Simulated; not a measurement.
System: Si, space group I4_1/amd (No. 141).

The given structure:
```
CELL_PARAMETERS angstrom
-2.37137 2.37137 1.32927
2.37137 -2.37137 1.32927
2.37137 2.37137 -1.32927
ATOMIC_POSITIONS crystal
Si 0.25000 0.75000 0.50000
Si 0.50000 0.50000 0.00000
```

Computed with an electronic-structure code: biaxial strain in the xy plane and strain along z of a crystal, fractional coordinates fixed, by plane-wave density functional theory with PAW datasets, free energies less that of the undisturbed cell. Level: LDA, no spin polarisation.

wave cutoff 420 eV; k mesh 20×20×20; occupations Gaussian; smearing width 0.15 eV; k shift (0, 0, 0) (mesh steps); start as given.

Predict the map of the energy change over strain zz and strain xx = yy. The grid: strain zz −0.08, −0.04, 0, 0.04, 0.08 ; strain xx = yy −0.08, −0.04, 0, 0.04, 0.08.

At the origin the energy is lower than all eight neighbouring grid points, so a minimum lies at or close to the given structure. The energy change is least, 0 meV/atom, at strain zz of 0 and strain xx = yy of 0, and largest, 390 meV/atom, at strain zz of −0.08 and strain xx = yy of −0.08. Near the origin the softest direction lies along strain zz, turned by about 18° so that strain xx = yy takes the opposite sign; the curvature across the valley is 6.2 times that along it.

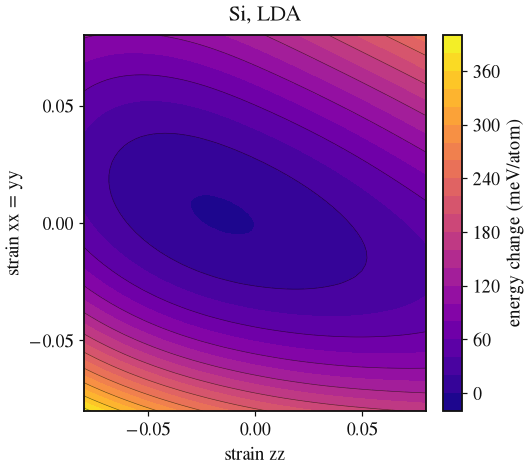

Keep in mind: reference crystal is not relaxed.

Time and hardware: 25 of the runs behind this (LDA single point; inputs of 2 atoms) took 17 to 36 s of wall time each (median 22 s), on one thread of Intel Xeon at 2.5 GHz (Skylake/Cascade Lake). Launch command: `dft run input.yaml --threads 1 --pin off --max-ram 2560MiB --backend cpu --events-out ev --progress --plain --runs-dir out`. The hosts were shared, so the times are rough. The program was a development build.
